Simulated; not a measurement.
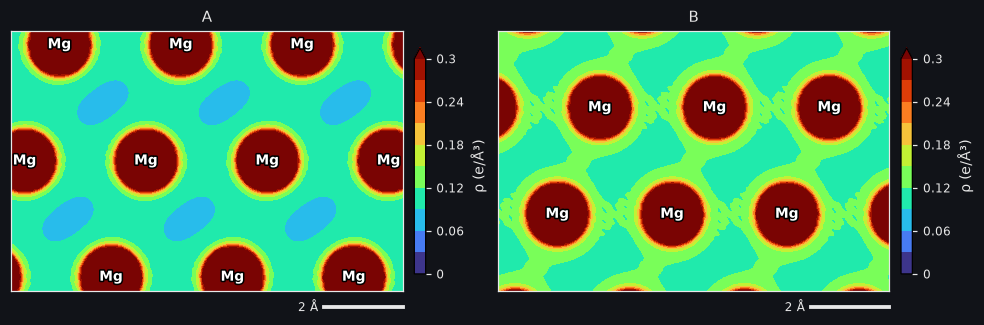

Mg. The valence pseudo-density of two cells that differ in size and shape, on the (11̄0) plane of each (indices in the axes of the calculation cell), at one length scale and on one colour scale: A has 22.6 Å³ an atom and B 19.1.

Method: DFT PBE, scalar-relativistic, plane waves, PAW.

Core electrons are frozen (PAW), and the valence fields are smoothed inside the atomic spheres.

The larger cell:

```
Mg
1.0
    -1.74990    1.74990    1.84125
     1.74990   -1.74990    1.84125
     1.74990    1.74990   -1.84125
Mg
1
Cartesian
  0.0000 0.0000 0.0000
```

The smaller cell: a = 2.917 Å, b = 2.917 Å, c = 2.917 Å, α = 108.35°, β = 108.35°, γ = 111.73°.

What does the compression do to the bonding and the properties?

From the larger cell to the smaller, the shortest Mg–Mg contact goes from 3.08 to 2.92 Å, and the density at its midpoint from 0.1 to 0.12 e/Å³; the pressure goes from 0.6 to 9 GPa.

Timing: of two timed runs behind this (PBE single point), the shorter took 13 s of wall time and the longer 14 s, on one thread of Arm Neoverse N1. The hosts were shared, so the times are rough. The program was a development build.
